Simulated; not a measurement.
**BaBiO3: density, localisation and related maps**

```
Ba Bi O
1.0
    10.64036    0.00000   -0.00541
     0.00000    6.15077    0.00000
    -3.58634    0.00000    5.06671
Ba Bi O
4 4 12
Direct
  0.24893 0.00000 0.74241
  0.74893 0.50000 0.74241
  0.25107 0.50000 0.25759
  0.75107 0.00000 0.25759
  0.00000 0.00000 0.00000
  0.50000 0.50000 0.00000
  0.00000 0.50000 0.50000
  0.50000 0.00000 0.50000
  0.46045 0.75775 0.69887
  0.96045 0.25775 0.69887
  0.03955 0.25775 0.30113
  0.53955 0.75775 0.30113
  0.03955 0.74225 0.30113
  0.53955 0.24225 0.30113
  0.46045 0.24225 0.69887
  0.96045 0.74225 0.69887
  0.26059 0.00000 0.18885
  0.76059 0.50000 0.18885
  0.23941 0.50000 0.81115
  0.73941 0.00000 0.81115
```

Space group C2/m.

The calculation used an electronic-structure code, DFT r2SCAN, scalar-relativistic, plane waves, PAW.

Core electrons are frozen (PAW), and the valence fields are smoothed inside the atomic spheres.

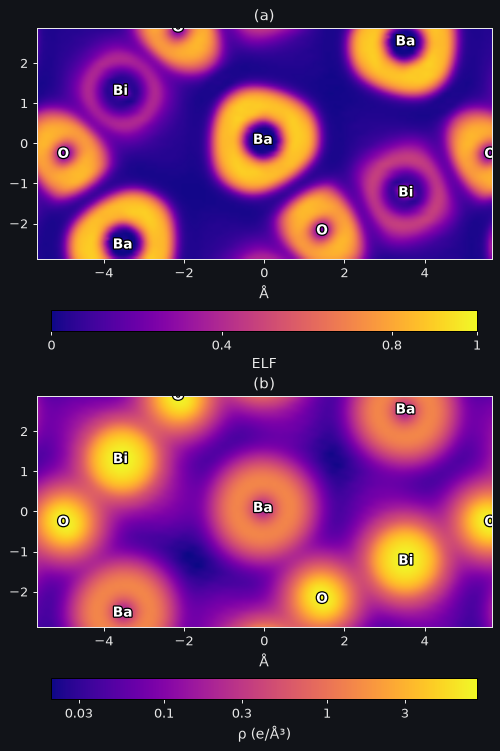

Figure 1. (a) ELF; (b) valence charge density (pseudo) on the (010) plane of the conventional cell.

Q: What does the map show?

A: The plane passes through Ba, Bi and O nuclei.
Bi–O (2.13 Å): the density is about 0.7 e/Å³ at the midpoint; the ELF peaks at about 0.75 in the valence shell of O, 0.6 Å from its nucleus, and drops to about 0.25 between the two atoms (no localised pair shows between them).
Ba–O (2.70 Å): the density is about 0.25 e/Å³ at the midpoint; the ELF is about 0.15 at the midpoint (a closed-shell, largely ionic contact).
Bi–O (2.30 Å): ρ is about 0.49 e/Å³ halfway; the ELF is about 0.20 at the midpoint; no localised pair shows between them.
Between the atoms the lowest density in this plane is 0.02 e/Å³.
The features right at Ba and Bi lie inside the PAW spheres, where the map follows smoothed inner orbitals and isn't to be read closely.

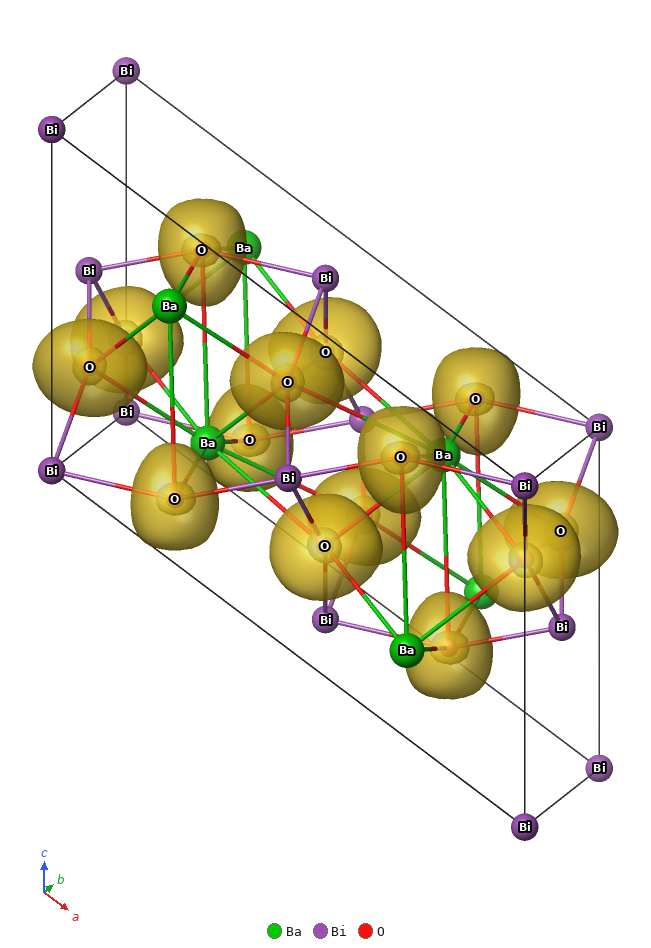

Figure 2. Isosurface of the ELF at 0.65 (yellow), seen slightly off an axis. Core shells and regions of very low density are left out. Sticks mark near contacts.

Q: Describe the localisation domains.

A: At this value the surface marks out twelve regions wrapped around O (the valence shell of each), counted in one cell of 20 atoms. Regions shared between cells count once.

Q: Metal or insulator at this level of theory?

A: It is gapped, with a Kohn–Sham gap of 0.29 eV at the computed k-points, an upper bound to the gap of this method.

The r2SCAN cell relaxation behind this (10 atoms in its input) took 6.2 min of wall time on 2 threads of Intel Xeon Platinum 8488C (Sapphire Rapids), with a peak memory of 1.8 GiB. Launch command: `dft run input.yaml --threads 2 --pin off --max-ram 5120MiB --backend cpu --events-out ev --progress --plain --runs-dir out`. The host was shared, so the time is rough. The program was a development build.
